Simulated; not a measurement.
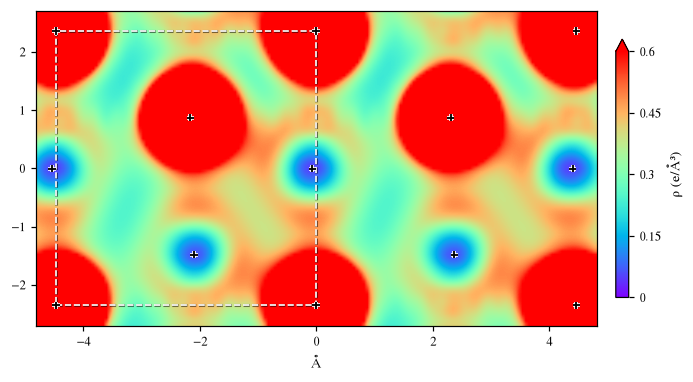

The valence electron density on a plane through atoms (crosses mark nuclei in the plane).

These are results of an electronic-structure code, DFT PBE, scalar-relativistic, plane waves, PAW, not measurements.

Candidates:
A. SiNi, a = 4.47 Å, b = 4.47 Å, c = 4.71 Å, α = 90.00°, β = 90.00°, γ = 93.68°. Space group P2₁/m; not relaxed (largest force 1.2 eV/Å); computed pressure about 3 GPa in this cell; computed without spin polarisation.
B. SiO₂, a = 5.03 Å, b = 5.03 Å, c = 7.38 Å, α = 90.00°, β = 90.00°, γ = 90.00°. Space group I-42d.
C. AlAs, a = 4.04 Å, b = 4.04 Å, c = 6.64 Å, α = 90.00°, β = 90.00°, γ = 120.00°. Space group P6₃mc; a structure from a database of computed crystals, not necessarily the ambient phase.

### Which system is this?

Candidate A: SiNi on the (010) plane of the calculation cell, which holds Si and Ni. Si–Ni (2.27 Å): ρ is about 0.51 e/Å³ halfway. Si–Si (2.52 Å): ρ at the midpoint is about 0.39 e/Å³.

Wall time of the runs: PBE cell relaxation (2 runs, 4 to 6 atoms), 17 to 24 s each on one thread; PBE single point (8 atoms), 61 s on 2 threads. They ran on Arm Neoverse V1 or Arm Neoverse V2. This isn't a like-for-like benchmark. The hosts were shared, so the times are rough. The program was a development build.
